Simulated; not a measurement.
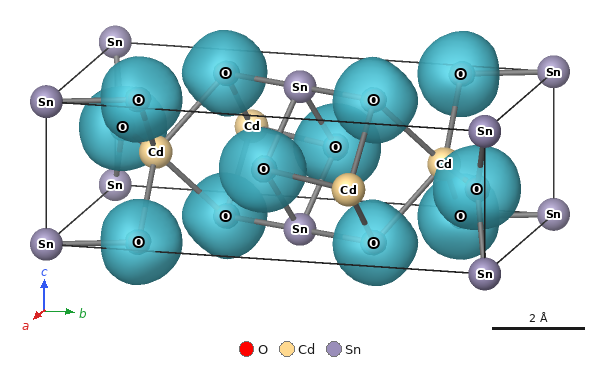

Cd2SnO4. Isosurface of the ELF at 0.6 (cyan), seen slightly off an axis. Core shells and regions of very low density are left out. Sticks mark near contacts.

Space group Pbam; not relaxed (largest force 2.0 eV/Å).

All numbers below come from DFT, PAW plane waves, r2SCAN.

In a PAW calculation such maps are meaningful between the atoms, not at the nuclei.

> Describe the localisation domains.

The ELF exceeds this value in eight regions wrapped around O (the valence shell of each), counted in one cell of 14 atoms. Regions shared between cells count once.

Values along the shortest contacts:
Sn–O (2.03 Å): the ELF peaks at about 0.80 in the valence shell of O, 0.6 Å from its nucleus, and is about 0.25 at the midpoint (no shared electron pair shows on this line). Cd–O (2.32 Å): the ELF is about 0.10 at the midpoint; no shared electron pair shows on this line.

> How much charge does the calculation move between the atoms?

Electrons move from Cd and Sn towards O. Bader charges: O −1.29, Cd +1.29 and Sn +2.57 e.

Time and hardware: the run behind this (14 atoms in its input) took 4 min of wall time on one thread (processor not recorded). The command was `dft run input.yaml --threads 1 --pin off --max-ram 2560MiB --backend cpu --events-out ev --progress --plain --runs-dir out`. The program was a development build.
